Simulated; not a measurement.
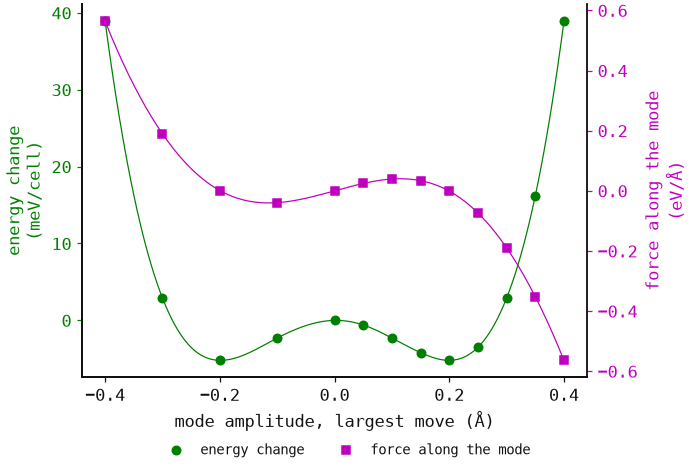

The picture above shows the energy change and force along the mode against mode amplitude for Ag, space group Im-3m (No. 229).

The given structure:
```yaml
crystal:
  lattice:
    - [-1.65565, 1.65565, 1.65565]
    - [1.65565, -1.65565, 1.65565]
    - [3.31131, 3.31131, 0.00000]
  atoms:
    - { symbol: Ag, position: [0.00000, 0.00000, 0.00000] }
    - { symbol: Ag, position: [0.50000, 0.50000, 0.50000] }
```

Displacement pattern for amplitude 1 (x, y, z for each atom, in the order of the cell):
```
atom      x      y     z
 Ag1   0.71  -0.71  0.00
 Ag2  -0.71   0.71  0.00
```

Computed with an electronic-structure code: a normal mode of the cell frozen into a crystal at growing amplitude, by plane-wave density functional theory with PAW datasets, free energies less that of the undisturbed cell; scalar-relativistic. Level: r2SCAN, no spin polarisation.

wave cutoff 500 eV; k mesh 18×18×10; occupations Gaussian; smearing width 0.15 eV; k shift (0, 0, 0) (mesh steps); start as given.

The points at mode amplitude −0.3, −0.1, 0.2 and 0.4 follow from computed ones by symmetry.

Question: Is the given structure stable along this path?

Answer: No: the energy falls on both sides, so the starting structure is a maximum along this path and is unstable to this distortion.

Question: At which mode amplitude is the energy change least?

Answer: The lowest computed point is at mode amplitude −0.20 Å (−5.2 meV/cell); there is a further local minimum at 0.20 Å (−5.2 meV/cell); the curve passes over a maximum at 0.00 Å (0.0 meV/cell).

Caveats: reference crystal is not relaxed.

Timing: 9 of the runs behind this (r2SCAN single point; inputs of 2 atoms) needed 17 to 22 s of wall time each (median 20 s), on 2 threads of Arm Neoverse V2. Launch command: `dft run input.yaml --threads 2 --pin off --max-ram 5120MiB --backend cpu --events-out ev --progress --plain --runs-dir out`. The hosts were shared, so the times are rough. The program was a development build.
